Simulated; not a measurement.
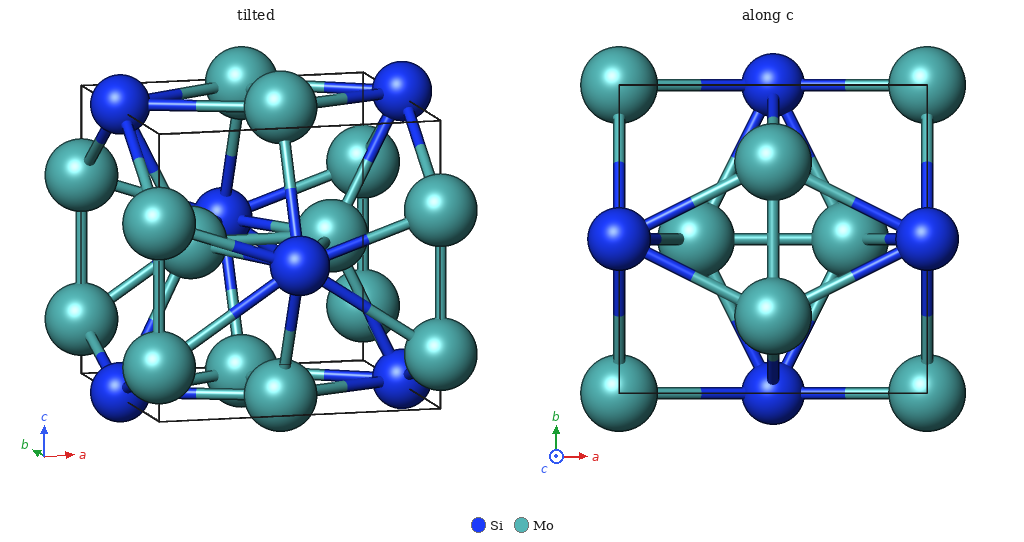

Structure drawing (ball-and-stick), viewed slightly off an axis and along the c axis. The lines enclose the conventional unit cell; boundary atoms appear with their images.

What can be read from this drawing?

- Its composition is SiMo3.
- The symmetry is that of P4_2mc (No. 105), on a primitive tetragonal lattice.
- Counting shared atoms by their share gives 2 Si, 6 Mo, or 8 atoms.
- Around each Si lie twelve Mo. Some metal-metal contacts may not be counted.
- The bonds build a three-dimensional framework.

The initial geometry was a structure as deposited in the Crystallography Open Database. The cell was then strained or its atoms displaced on purpose. It went into a calculation with the program.

At this level of theory the run's own cell isn't at rest (forces up to 2.4 eV/Å), so its distances can differ from those at equilibrium, the more so the softer the solid.

Timing: the PBE single point behind this (8 atoms in its input) took 51 s (wall time) on 2 threads of AMD EPYC 7571, with a peak memory of 0.65 GiB. The host was shared, so the time is rough. The program was a development build.
